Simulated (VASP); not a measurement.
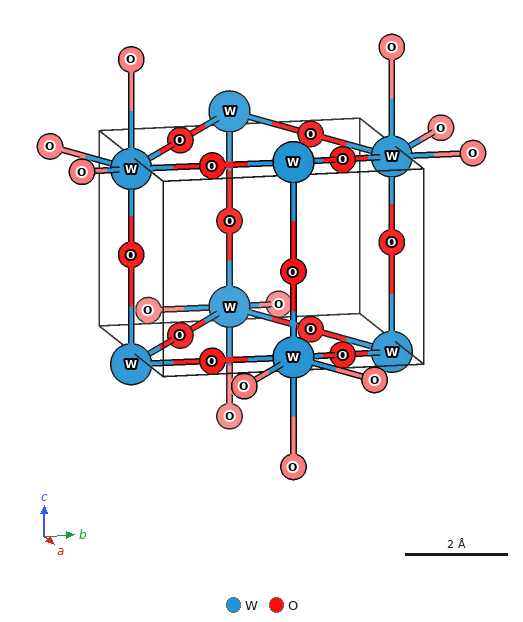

Figure 1. The structure as given in the input (ball-and-stick view of the cell of the calculation, seen slightly off an axis; neighbours outside the cell are drawn fainter).

# Run report: WO3, dielectric calculation

WO3 (P4/nmm, 8 atoms in the cell), computed with Kohn-Sham DFT of a periodic cell, PBEsol, VASP PAW PBE potentials, recommended (VASP 6.6.1).

The structure derives from an entry of the Crystallography Open Database. The run did not end well. It belongs to a series of runs on one base structure; here: grid = ENCUT=650 k=3x3x4 EDIFF=1e-08 PREC=Accurate LREAL=False SIGMA=0.01.

INCAR:
```
ALGO     = Normal         # electronic algorithm
EDIFF    = 1E-8           # SCF threshold, eV
ENCUT    = 650            # plane-wave cutoff, eV
GGA      = PS             # functional
ISIF     = 2              # what is computed and relaxed
ISMEAR   = 0              # smearing method
LASPH    = T              # aspherical terms in the spheres
LCHARG   = F              # write CHGCAR
LEPSILON = T              # dielectric tensor by DFPT
LREAL    = F              # projectors in reciprocal space
LWAVE    = F              # write WAVECAR
NELM     = 100            # most SCF steps
PREC     = Accurate       # precision mode
SIGMA    = 0.01           # smearing width, eV
```

KPOINTS:
```
k-points
0
Gamma
  3 3 4
```

POSCAR:
```
WO3
1.0
    5.3031000000      0.0000000000      0.0000000000
    0.0000000000      5.3031000000      0.0000000000
    0.0000000000      0.0000000000      3.9348000000
W O
2 6
Direct
    0.0000000000      0.5000000000      0.0664000000
    0.5000000000      0.0000000000      0.9336000000
    0.0000000000      0.5000000000      0.5060000000
    0.5000000000      0.0000000000      0.4940000000
    0.2500000000      0.2500000000      0.0000000000
    0.7500000000      0.2500000000      0.0000000000
    0.7500000000      0.7500000000      0.0000000000
    0.2500000000      0.7500000000      0.0000000000
```

Run on 1 thread of Intel Xeon @ 2.90GHz (Ice Lake), 64 GiB of memory available, shared host.

Launch command:
```bash
cat potpaw_PBE.64/W_sv/POTCAR potpaw_PBE.64/O/POTCAR > POTCAR
mpirun -np 1 vasp_std > vasp.out
```

OSZICAR:
```
N       E                     dE             d eps       ncg     rms          rms(c)
DAV:   1     0.779115682379E+03    0.77912E+03   -0.42350E+04   724   0.204E+03
DAV:   2    -0.315836432886E+02   -0.81070E+03   -0.78515E+03   818   0.540E+02
DAV:   3    -0.911308216262E+02   -0.59547E+02   -0.59045E+02   768   0.150E+02
DAV:   4    -0.925264857435E+02   -0.13957E+01   -0.13892E+01   792   0.246E+01
DAV:   5    -0.925572279413E+02   -0.30742E-01   -0.30732E-01   750   0.358E+00    0.730E+01
DAV:   6    -0.769656110945E+02    0.15592E+02   -0.81417E+01   804   0.611E+01    0.192E+01
DAV:   7    -0.764183815759E+02    0.54723E+00   -0.88649E+00   752   0.194E+01    0.178E+01
DAV:   8    -0.760467233569E+02    0.37166E+00   -0.18175E+00   800   0.107E+01    0.332E+00
DAV:   9    -0.760057396793E+02    0.40984E-01   -0.16304E-01   814   0.315E+00    0.441E-01
DAV:  10    -0.760064772107E+02   -0.73753E-03   -0.13954E-02   834   0.902E-01    0.453E-01
[... 95 further cycles ...]
RMM:  11    -0.325409646309E+01   -0.12045E-05   -0.16648E-05  1679   0.761E-04    0.815E-05
RMM:  12    -0.325409755919E+01   -0.10961E-05   -0.80268E-06  1666   0.551E-04    0.200E-05
RMM:  13    -0.325409675876E+01    0.80043E-06   -0.57108E-06  1081   0.447E-04    0.951E-06
 Linear response to external field, progress :
  Direction:   2
       N       E                     dE             d eps       ncg     rms          rms(c)
RMM:   1    -0.290302860831E+01   -0.29030E+01   -0.19601E+01  1613   0.908E+00
RMM:   2    -0.320162518460E+01   -0.29860E+00   -0.26932E-01  1527   0.138E+00    0.185E+00
RMM:   3    -0.318110630198E+01    0.20519E-01   -0.68108E-02  1589   0.119E+00    0.108E+00
RMM:   4    -0.323599912394E+01   -0.54893E-01   -0.54991E-02  1590   0.126E+00    0.194E-01
RMM:   5    -0.325089999999E+01   -0.14901E-01   -0.31760E-03  1649   0.309E-01    0.393E-02
RMM:   6    -0.325272059347E+01   -0.18206E-02   -0.29641E-04  1636   0.797E-02    0.122E-02
RMM:   7    -0.325354005153E+01   -0.81946E-03   -0.31267E-05  1632   0.252E-02    0.347E-03
```

Parts of OUTCAR:
```
EDIFF = 1E-8
   ENCUT = 650
   GGA = PS
   ISIF = 2
   ISMEAR = 0
   LASPH = T
   LEPSILON = T
   LREAL = F
   NELM = 100
   PREC = Accurate

 Found      9 irreducible k-points:

 Following reciprocal coordinates:
            Coordinates               Weight
  0.000000  0.000000  0.000000      1.000000
  0.333333  0.000000  0.000000      4.000000
  0.333333  0.333333  0.000000      4.000000
  0.000000  0.000000  0.250000      2.000000
  0.333333  0.000000  0.250000      8.000000
  0.333333  0.333333  0.250000      8.000000
   k-points           NKPTS =      9   k-points in BZ     NKDIM =      9   number of bands    NBANDS=     38
   number of dos      NEDOS =    301   number of ions     NIONS =      8
   total plane-waves  NPLWV =  82944
   dimension x,y,z NGX =    48 NGY =   48 NGZ =   36
   dimension x,y,z NGXF=    96 NGYF=   96 NGZF=   72
   ions per type =               2   6
   NGX,Y,Z   is equivalent  to a cutoff of  15.05, 15.05, 15.21 a.u.
   NGXF,Y,Z  is equivalent  to a cutoff of  30.09, 30.09, 30.42 a.u.
 SYSTEM =  unknown system
   PREC   = accura    normal or accurate (medium, high low for compatibility)
   ISTART =      0    job   : 0-new  1-cont  2-samecut
   ICHARG =      2    charge: 1-file 2-atom 10-const
   ISPIN  =      1    spin polarized calculation?
   LNONCOLLINEAR =      F non collinear calculations
   LSORBIT =      F    spin-orbit coupling
   LASPH  =      T    aspherical Exc in radial PAW
   ENCUT  =  650.0 eV  47.77 Ry    6.91 a.u.  11.02 11.02  8.18*2*pi/ulx,y,z
   NELM   =    100;   NELMIN=  2; NELMDL= -5     # of ELM steps
   EDIFF  = 0.1E-07   stopping-criterion for ELM
   LREAL  =      F    real-space projection
   EDIFFG = 0.1E-06   stopping-criterion for IOM
   NSW    =      0    number of steps for IOM
   IBRION =     -1    ionic relax: 0-MD 1-quasi-New 2-CG
   NFREE  =      0    steps in history (QN), initial steepest desc. (CG)
   ISIF   =      2    stress and relaxation
   ISYM   =      2    0-nonsym 1-usesym 2-fastsym
   POTIM  = 0.5000    time-step for ionic-motion
   TEBEG  =    0.0;   TEEND  =   0.0 temperature during run
   PSTRESS=    0.0 pullay stress
   NELECT =      64.0000    total number of electrons
   NUPDOWN=      -1.0000    fix difference up-down
   EMIN   =  10.00;   EMAX   =-10.00  energy-range for DOS
   EFERMI =   0.00;   METHOD = LEGACY
   ISMEAR =     0;   SIGMA  =   0.01  broadening in eV -4-tet -1-fermi 0-gaus
   EFERMI_NEDOS =   21; number of points for ismear=-14 and -15
   IALGO  =     38    algorithm
   IMIX   =      4    mixing-type and parameters
     AMIX     =   0.40;   BMIX     =  1.00
     AMIX_MAG =   1.60;   BMIX_MAG =  1.00
  volume/ion in A,a.u.               =      13.83        93.34
  Fermi-wavevector in a.u.,A,eV,Ry     =   1.363978  2.577545 25.312771  1.860436
  Thomas-Fermi vector in A             =   2.490334
   LORBIT       =      0    0 simple, 1 ext, 2 COOP (PROOUT), +10 PAW based schemes
   GGA     = PS    functional components
   LHFCALC =     F    Hartree Fock is set to
   AEXX    =    0.0000 exact exchange contribution
   IVDW    =     0    specifies the selected vdW correction
   LEPSILON=     T    determine dielectric tensor
   LRPA    =     F    only Hartree local field effects (RPA)
 non-spin polarized calculation
 Gauss-broadening in eV      SIGMA  =   0.01
  energy-cutoff  :      650.00
  volume of cell :      110.66
 maximum number of plane-waves:      4190
 NGX is ok and might be reduce to    48
   NGX = 23   NGY = 23   NGZ = 17

--------------------------------------- Ionic step        1  -------------------------------------------

 number of electron      64.0000012 magnetization

 E-fermi :   1.7732     XC(G=0):  -9.8905     alpha+bet : -9.2812

 val. band max:        1.6706212781   @ k =   0.0000   0.0000   0.5000
 cond. band min:       2.1862867800   @ k =   0.0000   0.0000   0.0000
 fundamental gap:      0.5156655019
 Fermi energy:         1.7731767887

 k-point     1 :       0.0000    0.0000    0.0000
  band No.  band energies     occupation
      1     -73.0874      2.00000
      2     -73.0861      2.00000
      3     -37.4712      2.00000
      4     -37.4674      2.00000
      5     -37.3835      2.00000
      6     -37.3835      2.00000
      7     -37.3059      2.00000
      8     -37.3059      2.00000
      9     -16.8476      2.00000
     10     -16.1336      2.00000
     11     -15.9970      2.00000
     12     -15.9161      2.00000
     13     -14.7658      2.00000
     14     -14.7658      2.00000
     15      -5.5895      2.00000
     16      -5.2961      2.00000
     17      -4.0812      2.00000
     18      -2.5215      2.00000
     19      -2.5215      2.00000
     20      -1.6775      2.00000
     21      -1.3777      2.00000
     22      -1.3777      2.00000
     23      -1.2888      2.00000
     24      -1.2888      2.00000
     25      -0.9961      2.00000
     26      -0.0256      2.00000
     27      -0.0256      2.00000
     28       0.0551      2.00000
     29       0.3976      2.00000
     30       0.4841      2.00000
     31       0.4841      2.00000
     32       1.6627      2.00000
     33       2.1863      0.00000
     34       3.2091      0.00000
     35       3.2091      0.00000
     36       6.5557      0.00000
     37       6.6586      0.00000
     38       6.6586      0.00000

 k-point     2 :       0.3333    0.0000    0.0000
  band No.  band energies     occupation
      1     -73.0871      2.00000
      2     -73.0864      2.00000
      3     -37.4707      2.00000
      4     -37.4687      2.00000
      5     -37.3642      2.00000
      6     -37.3640      2.00000
      7     -37.3255      2.00000
      8     -37.3253      2.00000
      9     -16.5548      2.00000
     10     -16.2020      2.00000
     11     -15.8112      2.00000
     12     -15.7335      2.00000
     13     -15.2474      2.00000
     14     -15.1264      2.00000
     15      -4.6346      2.00000
     16      -4.3305      2.00000
     17      -3.4181      2.00000
     18      -2.8007      2.00000
     19      -2.7584      2.00000
     20      -1.9223      2.00000
     21      -1.8469      2.00000
     22      -1.7707      2.00000
     23      -1.4126      2.00000
     24      -1.3891      2.00000
     25      -1.1053      2.00000
     26      -0.9134      2.00000
     27      -0.3665      2.00000
     28      -0.3373      2.00000
     29      -0.2289      2.00000
     30      -0.1697      2.00000
     31       0.5536      2.00000
     32       1.2070      2.00000
     33       3.9586      0.00000
     34       4.0616      0.00000
     35       4.2981      0.00000
     36       5.6977      0.00000
     37       5.8828      0.00000
     38       6.0940      0.00000

 k-point     3 :       0.3333    0.3333    0.0000
  band No.  band energies     occupation
      1     -73.0869      2.00000
      2     -73.0866      2.00000
      3     -37.4699      2.00000
      4     -37.4690      2.00000
      5     -37.3867      2.00000
      6     -37.3672      2.00000
      7     -37.3224      2.00000
      8     -37.3030      2.00000
      9     -16.5554      2.00000
     10     -16.3287      2.00000
     11     -15.9157      2.00000
     12     -15.7650      2.00000
     13     -15.2045      2.00000
     14     -14.7992      2.00000
     15      -5.4699      2.00000
     16      -4.5213      2.00000
     17      -2.8830      2.00000
     18      -2.6261      2.00000
     19      -2.5045      2.00000
     20      -1.7973      2.00000
     21      -1.7743      2.00000
     22      -1.6169      2.00000
     23      -1.3541      2.00000
     24      -1.2310      2.00000
     25      -1.1221      2.00000
     26      -0.9163      2.00000
     27      -0.5675      2.00000
     28      -0.3333      2.00000
     29      -0.0124      2.00000
     30       0.0744      2.00000
     31       0.2050      2.00000
     32       0.4195      2.00000
     33       3.3271      0.00000
     34       4.2202      0.00000
     35       4.9952      0.00000
     36       5.7882      0.00000
     37       5.9641      0.00000
     38       6.6330      0.00000

 k-point     4 :       0.0000    0.0000    0.2500
  band No.  band energies     occupation
      1     -73.0872      2.00000
      2     -73.0859      2.00000
      3     -37.4961      2.00000
      4     -37.4918      2.00000
      5     -37.3822      2.00000
      6     -37.3822      2.00000
      7     -37.3049      2.00000
      8     -37.3049      2.00000
      9     -16.6753      2.00000
     10     -15.9888      2.00000
     11     -15.6387      2.00000
     12     -15.5812      2.00000
     13     -14.7565      2.00000
     14     -14.7565      2.00000
     15      -5.5882      2.00000
     16      -5.2980      2.00000
     17      -4.0399      2.00000
     18      -3.5256      2.00000
     19      -3.4687      2.00000
     20      -3.4687      2.00000
     21      -3.0965      2.00000
     22      -1.6774      2.00000
     23      -1.6774      2.00000
     24      -1.1448      2.00000
     25      -1.1448      2.00000
     26      -0.4333      2.00000
     27       0.2797      2.00000
     28       0.4641      2.00000
     29       0.4641      2.00000
     30       0.6530      2.00000
     31       0.6530      2.00000
     32       1.6667      2.00000
     33       2.1941      0.00000
     34       4.4342      0.00000
     35       4.4342      0.00000
     36       6.9095      0.00000
     37       6.9095      0.00000
     38       7.0989      0.00000

 k-point     5 :       0.3333    0.0000    0.2500
  band No.  band energies     occupation
      1     -73.0869      2.00000
      2     -73.0862      2.00000
      3     -37.4955      2.00000
      4     -37.4932      2.00000
      5     -37.3630      2.00000
      6     -37.3628      2.00000
      7     -37.3243      2.00000
      8     -37.3243      2.00000
      9     -16.3113      2.00000
     10     -15.7251      2.00000
     11     -15.7168      2.00000
     12     -15.5500      2.00000
     13     -15.2263      2.00000
     14     -15.1175      2.00000
     15      -4.6395      2.00000
     16      -4.3707      2.00000
     17      -3.5715      2.00000
     18      -3.4815      2.00000
     19      -3.3418      2.00000
     20      -3.2765      2.00000
     21      -2.9844      2.00000
     22      -2.3005      2.00000
     23      -2.2834      2.00000
     24      -2.0746      2.00000
     25      -1.9582      2.00000
     26      -1.3493      2.00000
     27       0.0835      2.00000
     28       0.3518      2.00000
     29       0.4565      2.00000
     30       0.4929      2.00000
     31       0.7085      2.00000
     32       1.2114      2.00000
     33       3.9508      0.00000
     34       4.8877      0.00000
     35       5.0533      0.00000
     36       6.0365      0.00000
     37       6.1880      0.00000
     38       6.2443      0.00000

 k-point     6 :       0.3333    0.3333    0.2500
  band No.  band energies     occupation
      1     -73.0867      2.00000
      2     -73.0864      2.00000
      3     -37.4947      2.00000
      4     -37.4937      2.00000
      5     -37.3854      2.00000
      6     -37.3660      2.00000
      7     -37.3213      2.00000
      8     -37.3020      2.00000
      9     -16.3674      2.00000
     10     -16.0366      2.00000
     11     -15.6020      2.00000
     12     -15.5515      2.00000
     13     -15.1925      2.00000
     14     -14.7892      2.00000
     15      -5.4683      2.00000
     16      -4.5386      2.00000
     17      -3.5115      2.00000
     18      -3.5109      2.00000
     19      -3.3246      2.00000
     20      -3.0996      2.00000
     21      -2.8351      2.00000
     22      -2.1975      2.00000
     23      -1.9053      2.00000
     24      -1.8015      2.00000
     25      -1.5523      2.00000
     26      -0.7177      2.00000
     27      -0.3650      2.00000
     28      -0.0843      2.00000
     29       0.3167      2.00000
     30       0.3580      2.00000
     31       0.5765      2.00000
     32       0.6938      2.00000
     33       4.4897      0.00000
     34       4.9940      0.00000
     35       5.0134      0.00000
     36       5.9594      0.00000
     37       6.1647      0.00000
     38       6.8895      0.00000

 [... further k-points ...]

  FORCE on cell =-STRESS in cart. coord.  units (eV):
  Direction    XX          YY          ZZ          XY          YZ          ZX
  --------------------------------------------------------------------------------------
  -------------------------------------------------------------------------------------
  Total        2.0252420      2.0252420      5.0490387      0.0000000      0.0000000     -0.0000000
  in kB       29.3227843     29.3227843     73.1032999      0.0000000      0.0000000     -0.0000000
  external PRESSURE =      43.9162895 kB  Pullay stress =       0.0000000 kB

 VOLUME and BASIS-vectors are now :
 -----------------------------------------------------------------------------
  energy-cutoff  :      650.00
  volume of cell :      110.66
      direct lattice vectors                 reciprocal lattice vectors
     5.303100000  0.000000000  0.000000000     0.188568950  0.000000000  0.000000000
     0.000000000  5.303100000  0.000000000     0.000000000  0.188568950  0.000000000
     0.000000000  0.000000000  3.934800000     0.000000000  0.000000000  0.254142523

 POSITION                                       TOTAL-FORCE (eV/Angst)
 -----------------------------------------------------------------------------------
      0.00000      2.65155      0.26127        -0.000000     -0.000000     -1.137247
      2.65155      0.00000      3.67353         0.000000     -0.000000      1.137247
      0.00000      2.65155      1.99101         0.000000     -0.000000      1.370104
      2.65155      0.00000      1.94379         0.000000     -0.000000     -1.370104
      1.32577      1.32577      0.00000         0.000000      0.000000     -0.000000
      3.97732      1.32577      0.00000         0.000000     -0.000000     -0.000000
      3.97732      3.97732      0.00000        -0.000000      0.000000      0.000000
      1.32577      3.97732      0.00000         0.000000     -0.000000     -0.000000
 -----------------------------------------------------------------------------------
    total drift:                                0.000000     -0.000000     -0.000000

  FREE ENERGIE OF THE ION-ELECTRON SYSTEM (eV)
  ---------------------------------------------------
  free  energy   TOTEN  =       -76.0066148542 eV

  energy  without entropy=      -76.0066148542  energy(sigma->0) =      -76.00661485

--------------------------------------- Ionic step        2  -------------------------------------------

------------------------ aborting loop because EDIFF is reached ----------------------------------------

--------------------------------------- Ionic step        3  -------------------------------------------

 Free energy of the ion-electron system (eV)
  ---------------------------------------------------
  ---------------------------------------------------
  free energy    TOTEN  =        -1.52649177 eV

  energy without entropy =       -1.52649177

------------------------ aborting loop because EDIFF is reached ----------------------------------------

 HEAD OF MICROSCOPIC STATIC DIELECTRIC TENSOR (INDEPENDENT PARTICLE, excluding Hartree and local field effects)
 ------------------------------------------------------
          11.508569     0.000000     0.000000
           0.000000    11.508569     0.000000
           0.000000     0.000000     5.992386
 ------------------------------------------------------

--------------------------------------- Ionic step        1  -------------------------------------------

 Free energy of the ion-electron system (eV)
  ---------------------------------------------------
  ---------------------------------------------------
  free energy    TOTEN  =        -3.25409676 eV

  energy without entropy =       -3.25409676

------------------------ aborting loop because EDIFF is reached ----------------------------------------

 PIEZOELECTRIC TENSOR FIELD DIRECTION 1  (e Angst)
 -----------------------------------------------------------------------------
    -0.00179  0.00000  0.00000           ( -0.00002  0.00000  0.00000)
     0.00000  0.00131  0.00000           (  0.00000  0.00002  0.00000)
     0.00000  0.00000  0.00026           (  0.00000  0.00000 -0.00001)

 PIEZOELECTRIC TENSOR FIELD DIRECTION 1  (C/m^2)
 -----------------------------------------------------------------------------
    -0.00026  0.00000  0.00000
     0.00000  0.00019  0.00000
     0.00000  0.00000  0.00004
```

What the run reported:

```tsv
quantity	value
outcome	stopped at the time limit
space group (tolerance 0.01 Å)	P4/nmm (129)
wall time	18 min
```

Settings chosen away from the usual ones: grid = ENCUT=650 k=3x3x4 EDIFF=1e-08 PREC=Accurate LREAL=False SIGMA=0.01. The run was cut off by its time limit, so the output is incomplete.
